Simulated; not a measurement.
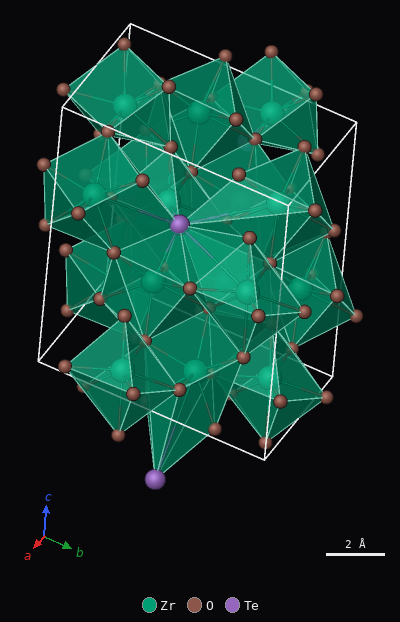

*The input geometry (polyhedral view of the cell of the calculation, seen slightly off an axis; polyhedra are completed across the faces of the cell).*

## Zr16TeO31: field-gradient calculation (part 1 of 2)

System: Zr16TeO31 (defect cell, 48 atoms in the cell).
Method: DFT, PBE, plane waves, PAW, no spin polarisation.

The structure derives from a Materials Project entry. Some settings of this run were made unusual or wrong on purpose.

**Input file**
```yaml
crystal:
  lattice:
    - [-5.28340254, 5.07466648, 5.10110803]
    - [5.28340254, -5.07466648, 5.10110803]
    - [5.28340254, 5.07466648, -5.10110803]
  atoms:
    - { symbol: Zr, position: [0.74129641, 0.389664715, 0.381905755] }
    - { symbol: Zr, position: [0.24129641, 0.889664715, 0.381905755] }
    - { symbol: Zr, position: [0.24129641, 0.389664715, 0.881905755] }
    - { symbol: Zr, position: [0.74129641, 0.889664715, 0.881905755] }
    - { symbol: Zr, position: [0.50775896, 0.639664715, 0.398368305] }
    - { symbol: Zr, position: [0.00775896, 0.139664715, 0.398368305] }
    - { symbol: Zr, position: [0.00775896, 0.639664715, 0.898368305] }
    - { symbol: Zr, position: [0.50775896, 0.139664715, 0.898368305] }
    - { symbol: Zr, position: [0.25775896, 0.609390655, 0.618094245] }
    - { symbol: Zr, position: [0.75775896, 0.109390655, 0.618094245] }
    - { symbol: Zr, position: [0.75775896, 0.609390655, 0.118094245] }
    - { symbol: Zr, position: [0.25775896, 0.109390655, 0.118094245] }
    - { symbol: Zr, position: [0.49129641, 0.359390655, 0.601631695] }
    - { symbol: Zr, position: [0.99129641, 0.859390655, 0.601631695] }
    - { symbol: Zr, position: [0.99129641, 0.359390655, 0.101631695] }
    - { symbol: Zr, position: [0.49129641, 0.859390655, 0.101631695] }
    - { symbol: O, position: [0.482066575, 0.36535597, 0.346587505] }
    - { symbol: O, position: [0.982066575, 0.86535597, 0.346587505] }
    - { symbol: O, position: [0.982066575, 0.36535597, 0.846587505] }
    - { symbol: O, position: [0.482066575, 0.86535597, 0.846587505] }
    - { symbol: Te, position: [0.769375115, 0.485570715, 0.64883525] }
    - { symbol: O, position: [0.269375115, 0.985570715, 0.64883525] }
    - { symbol: O, position: [0.269375115, 0.485570715, 0.14883525] }
    - { symbol: O, position: [0.769375115, 0.985570715, 0.14883525] }
    - { symbol: O, position: [0.336735465, 0.735570715, 0.4661956] }
    - { symbol: O, position: [0.836735465, 0.235570715, 0.4661956] }
    - { symbol: O, position: [0.836735465, 0.735570715, 0.9661956] }
    - { symbol: O, position: [0.336735465, 0.235570715, 0.9661956] }
    - { symbol: O, position: [0.518768465, 0.61535597, 0.633289395] }
    - { symbol: O, position: [0.018768465, 0.11535597, 0.633289395] }
    - { symbol: O, position: [0.018768465, 0.61535597, 0.133289395] }
    - { symbol: O, position: [0.518768465, 0.11535597, 0.133289395] }
    - { symbol: O, position: [0.519375115, 0.120539865, 0.5338044] }
    - { symbol: O, position: [0.019375115, 0.620539865, 0.5338044] }
    - { symbol: O, position: [0.019375115, 0.120539865, 0.0338044] }
    - { symbol: O, position: [0.519375115, 0.620539865, 0.0338044] }
    - { symbol: O, position: [0.268768465, 0.38547907, 0.653412495] }
    - { symbol: O, position: [0.768768465, 0.88547907, 0.653412495] }
    - { symbol: O, position: [0.768768465, 0.38547907, 0.153412495] }
    - { symbol: O, position: [0.268768465, 0.88547907, 0.153412495] }
    - { symbol: O, position: [0.086735465, 0.370539865, 0.35116475] }
    - { symbol: O, position: [0.586735465, 0.870539865, 0.35116475] }
    - { symbol: O, position: [0.586735465, 0.370539865, 0.85116475] }
    - { symbol: O, position: [0.086735465, 0.870539865, 0.85116475] }
    - { symbol: O, position: [0.232066575, 0.13547907, 0.366710605] }
    - { symbol: O, position: [0.732066575, 0.63547907, 0.366710605] }
    - { symbol: O, position: [0.732066575, 0.13547907, 0.866710605] }
    - { symbol: O, position: [0.232066575, 0.63547907, 0.866710605] }
kpoints:
  mp_grid: { grid: [1, 1, 1] }
scf:
  occupations: { method: fermi_dirac, width: 0.01 }
  max_iter: 75
hamiltonian:
  xc: pbe
  pseudopotentials: { kind: paw }
output:
  forces: true
  stress: true
  populations: true
  efg:
    quadrupole_moments_barn: { Zr: -0.176, O: -0.02558 }
    contact_densities: true
```

Run on 4 threads of Intel Xeon (Sapphire Rapids), 16 GiB of memory available, shared host.

Launched with:
```bash
dft run input.yaml --threads 4 --pin off --max-ram 8192MiB --backend cpu --events-out ev --progress --plain --runs-dir out
```

**Output**
```
Zr, Te: output.efg is read without spin–orbit coupling, which moves field gradients at and beside such atoms by some per cent and up to a factor of two; PAW files take it under magnetization.noncollinear and magnetization.spin_orbit
Engine: dft, x86_64-unknown-linux-gnu
Pseudopotentials: kind: paw
Pseudopotential: Zr, paw, valence charge 12, recommended cutoff 420 eV (normal), Zr.paw
Pseudopotential: O, paw, valence charge 6, recommended cutoff 420 eV (normal), O.paw
Pseudopotential: Te, paw, valence charge 16, recommended cutoff 420 eV (normal), Te.paw
Functional definition: PBE
  parameter kappa = 0.804
  parameter beta = 0.06672455060314922
  exchange = pbe_x(kappa = kappa, mu = beta*pi^2/3)
  correlation = pbe_c(beta = beta)
Crystal: 48 atoms, lattice volume = 547.074 Å³
Basis set: ecut = 420 eV, 10649 PW (Γ), exchange–correlation on 120×120×120 points (8 copies of the dense FFT grid, shifted against one another)
Bands: 245, of which v1, the nominal top of the filled ones, is band 197 counted from 1 (196 counted from 0)
Symmetry: 1 space group operations
Space group: P1 (ITA 1), of the structure as read, at distance tolerance 8.2e-5 Å
k-points: 1
Non-local potential: Zr, projectors of the file, l = 0: 3, l = 1: 2, l = 2: 2, l = 3: 2
Non-local potential: O, projectors of the file, l = 0: 2, l = 1: 2, l = 2: 1
Non-local potential: Te, projectors of the file, l = 0: 2, l = 1: 2, l = 2: 2, l = 3: 2
PAW form: soft (Blöchl's): semilocal exchange-correlation on the pseudo side does not see the compensation charge
PAW one-centre angular grid: Zr, 590 points (default); XC on 64 Gauss nodes
PAW one-centre angular grid: O, 110 points (default); XC on 64 Gauss nodes
PAW one-centre angular grid: Te, 590 points (default); XC on 64 Gauss nodes
Initial density: superposition of atomic densities (neutral atoms: chi_scale 0, normalization atom), corrected by the library's trained network
Initial wavefunctions: pseudopotential atomic-orbital guess
Functional: x = pbe(κ = 0.804, μ = 0.2195149727645171), c = pbe(β = 0.06672455060314922)
SCF iter   1: F=—  HF=-91576.866155 eV  |F-HF|=—  |Δ(HF+E_count)|=         —  Δρ=6.12e-3  dr2=1.76e-1  ethr=1.77e-3  ⟨swp⟩=6.0  Hψ=891  notcnv=0  defer=33
preconditioner: auto → Resta (q_TF=auto, 2.583 Å⁻¹)  ε∞=4.2  [insulator: Δε(μ)=2.878 eV  Ē_g=16.542 eV  σ=0.010 eV  W_gap=1.00  n_scr=156 (ndim 8)  ℏωp=29.8 eV  f_vac=0.004  D(μ)=0.00/eV (n_scr^D=0)  ε∞_Penn≈4.2]
SCF iter   2: F=—  HF=-91576.841840 eV  |F-HF|=—  |Δ(HF+E_count)|=   2.43e-2  Δρ=3.16e-3  dr2=2.67e-2  ethr=4.47e-5  ⟨swp⟩=3.0  Hψ=384  notcnv=0  defer=44
SCF iter   3: F=—  HF=-91576.842210 eV  |F-HF|=—  |Δ(HF+E_count)|=   3.69e-4  Δρ=1.44e-3  dr2=7.61e-3  ethr=6.78e-6  ⟨swp⟩=4.0  Hψ=383  notcnv=0  defer=44
SCF iter   4: F=—  HF=-91576.843042 eV  |F-HF|=—  |Δ(HF+E_count)|=   8.32e-4  Δρ=2.92e-4  dr2=3.83e-4  ethr=1.93e-6  ⟨swp⟩=2.0  Hψ=381  notcnv=0  defer=44
SCF iter   5: F=—  HF=-91576.843096 eV  |F-HF|=—  |Δ(HF+E_count)|=   5.42e-5  Δρ=1.14e-4  dr2=6.86e-5  ethr=9.72e-8  ⟨swp⟩=2.0  Hψ=382  notcnv=0  defer=44
SCF iter   6: F=—  HF=-91576.841953 eV  |F-HF|=—  |Δ(HF+E_count)|=   1.14e-3  Δρ=5.67e-5  dr2=1.45e-5  ethr=1.74e-8  ⟨swp⟩=2.0  Hψ=426  notcnv=0  defer=44
SCF iter   7: F=—  HF=-91576.841954 eV  |F-HF|=—  |Δ(HF+E_count)|=   1.30e-6  Δρ=1.90e-5  dr2=2.02e-6  ethr=3.68e-9  ⟨swp⟩=2.0  Hψ=329  notcnv=0  defer=44
SCF iter   8: F=—  HF=-91576.841954 eV  |F-HF|=—  |Δ(HF+E_count)|=   3.23e-7  Δρ=5.25e-6  dr2=1.25e-7  ethr=5.12e-10  ⟨swp⟩=2.0  Hψ=382  notcnv=0  defer=44
SCF iter   9: F=-91576.841954 eV  HF=-91576.841954 eV  |F-HF|=1.92e-8  |Δ(HF+E_count)|=   1.26e-7  Δρ=2.88e-6  dr2=4.08e-8  ethr=2.54e-11  ⟨swp⟩=12.0  Hψ=1119  notcnv=0
SCF 1 converged in 9 iterations: F = -91576.841954 eV  dr2 = 4.08e-8
  greatest PAW one-centre occupation: 1.001 electrons in one spin orbital (limit 2), on the Te atom at site 20 (counted from 0), in its partial waves of l = 2
```

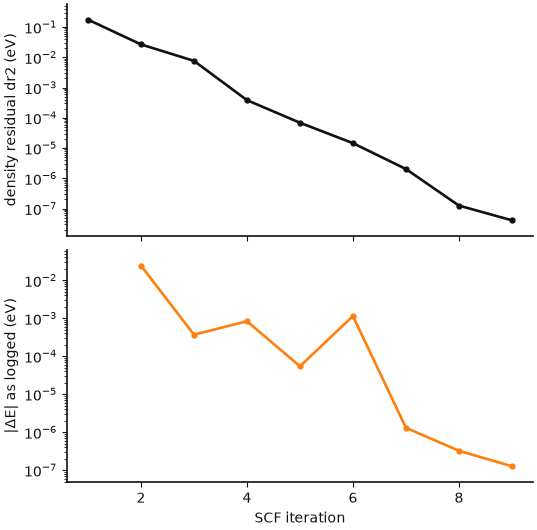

*Convergence of the self-consistent field: density residual dr2 and size of the energy change against the SCF iteration.*

The residual falls at every step.

```
SCF converged after 9 iterations
Free energy (F): -91576.841954 eV
Harris-Foulkes:  -91576.841954 eV  (|F-HF|=1.92e-8)
Internal energy: -91576.841954 eV  (E = F + TS)
E sigma→0 (E₀):  -91576.841954 eV
Fermi energy:    13.836123 eV
--- Per-component energies (eV) ---
  E_band       = -1243.075280
  E_kinetic    = 11059.367565
  E_local      = -19751.552711  (includes V_loc(G=0)·N_el)
  E_nonlocal   = 2396.561171
  E_hartree    = 6976.978982
  E_xc         = -5055.605142
  E_vxc        = -6153.266001  (∫ρ·V_xc dr)
  E_paw        = -56811.007349  (= ΣΔE_a)
  E_vpaw       = -2748.228360  (= ΣTr[D̂ρ^β])
  E_aug_tail   = 0.076882  (compensation charges beyond the density's cutoff)
  E_ewald      = -30391.661351
  E_smearing   = -0.000000  (= −TS)
  E_closure    = 0.000000  (closes the sum)
  Σ components = -91576.841954   (vs F -91576.841954, Δ=0.00e0)
--- Forces (eV/Å), atoms counted from 1 ---
  atom   1  Zr   -13.29995939    -7.80002737     5.30051712
  atom   2  Zr    -0.07104072    -0.25022039     0.00299339
  atom   3  Zr    -0.00903033    -0.01637657     0.19495950
  atom   4  Zr     0.48828428    -0.01570683     0.14926952
  atom   5  Zr     0.08284508    -0.49768859     0.18300167
  atom   6  Zr    -0.08543767     0.17197325     0.21606367
  atom   7  Zr    10.57391338    20.71590111     8.75817039
  atom   8  Zr     0.22155689     0.08390066     0.06740684
  atom   9  Zr    -0.08500846     0.00538415    -0.03190094
  atom  10  Zr    -0.60844105     0.47706675    -0.41210427
  atom  11  Zr    -0.08756109     0.20474371    -0.05524948
  atom  12  Zr    -0.20699544     0.17286140     0.01511328
  atom  13  Zr     3.85907460    -7.78010356   -14.51944874
  atom  14  Zr    -0.06513596    -0.05246336     0.30701881
  atom  15  Zr     0.12688449    -0.03714209     0.02327401
  atom  16  Zr    -0.04249535    -0.19791313    -0.07037414
  atom  17  O     -0.30795298    -1.45780350    -0.38134826
  atom  18  O      0.02058476    -0.03279765    -0.06613372
  atom  19  O     -0.25096433     0.26995364    -0.10443376
  atom  20  O     -0.07660602    -0.00984148    -0.00312063
  atom  21  Te    -0.77196607    -3.94996557     0.47758883
  atom  22  O      0.01899524     0.02256706    -0.06347009
  atom  23  O      0.04542920     0.09314660     0.00265142
  atom  24  O      0.00440329    -0.01903061    -0.00528765
  atom  25  O     -0.03656581     0.11705260     0.02239154
  atom  26  O     -0.37195213     0.23686773    -0.20363148
  atom  27  O      0.68086032     0.05363742    -0.02532300
  atom  28  O      0.01663884    -0.00646278    -0.03785905
  atom  29  O      0.16351554    -0.02314131     0.09782499
  atom  30  O     -0.00442654    -0.00639493    -0.09147539
  atom  31  O      0.13240806     0.10468465    -0.30298980
  atom  32  O     -0.07842481    -0.02538531    -0.11511405
  atom  33  O     -0.19174342     0.07373732    -0.24469474
  atom  34  O     -0.28711163     0.02435414     0.55763282
  atom  35  O     -0.02567807    -0.07559652    -0.07458419
  atom  36  O      0.00337156    -0.00415229     0.00042931
  atom  37  O      0.40280798    -0.23404779    -0.18753778
  atom  38  O      0.04897474     0.02801107    -0.07476124
  atom  39  O     -0.31760640    -0.25963819     0.49013211
  atom  40  O      0.52907769     0.35367178     0.36280201
  atom  41  O     -0.02245790    -0.00141117    -0.02363633
  atom  42  O      0.06523215     0.09215912    -0.02872720
  atom  43  O      0.18326840     0.03412752    -0.34202409
  atom  44  O      0.02962855    -0.03495928     0.21970048
  atom  45  O     -0.15464400    -0.25123376    -0.10518092
  atom  46  O      0.00819050    -0.20975333     0.04601226
  atom  47  O     -0.07125285    -0.06128210    -0.00046688
  atom  48  O     -0.17547744    -0.02522559     0.07580943
  max |Σ_I F_I| component: 1.14e-4 eV/Å
--- Stress (GPa, compression-positive) ---
       17.096165       8.234099      -2.831614
        8.234099      20.599886       6.949417
       -2.831614       6.949417      16.357590
  P = ⅓ Tr σ = 18.0179 GPa (180.179 kbar)
```

Run time: the run behind this (48 atoms in its input) took 6.8 s of wall time on 4 threads of Intel Xeon Platinum 8488C (Sapphire Rapids). The machine was shared, so the time is rough. The program was a development build.
